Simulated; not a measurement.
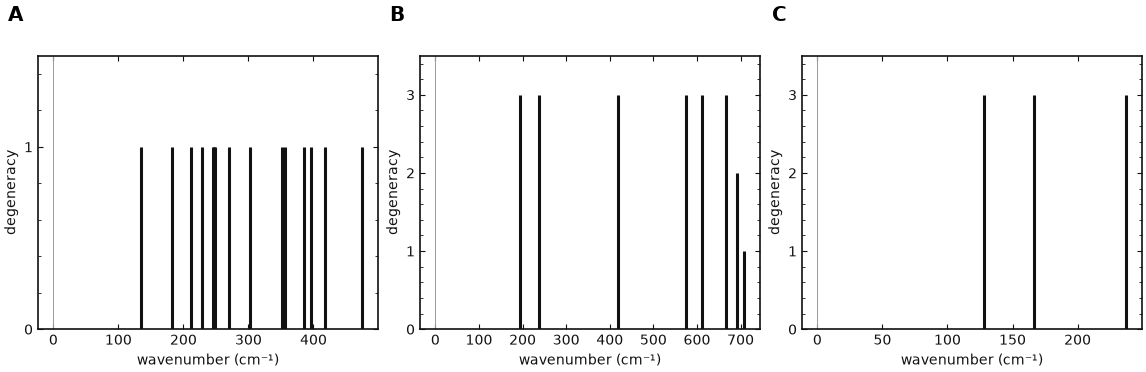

Each panel shows the zone-centre optical phonon frequencies (the three acoustic modes are left out) for one of these solids: Al₂Ru, Fddd (No. 70), 13.4 Å³/atom; AlGa₃N₄, P-43m (No. 215), 10.8 Å³/atom; ScPt₃, Pm-3m (No. 221), 15.1 Å³/atom.

Method: harmonic phonon frequencies at the zone centre with atoms at rest in the given cell, without the long-range term of polar modes, the three translations left out, imaginary frequencies are negative; plane waves with PAW datasets, Γ-centred k mesh. Level: LDA, no spin polarisation.

Match the panels to the solids.

Answer. A is Al₂Ru (modes from 134.9 to 475.2 cm⁻¹); B is AlGa₃N₄ (modes from 194.1 to 708.7 cm⁻¹); C is ScPt₃ (modes from 128.3 to 237.5 cm⁻¹).

For Al₂Ru, limits of the calculation: a crossing between the sampled k points may be missed.

For AlGa₃N₄, limits of the calculation: response not fully shown to be converged on the k mesh.

For ScPt₃, limits of the calculation: metal sensitive to the k mesh.

Run times: 3 timed runs behind this (LDA phonon) took 2.2 to 4.8 min of wall time each, on 1 to 2 threads of various Arm Neoverse and Intel Xeon processors. The hosts were shared, and the program was a development build.
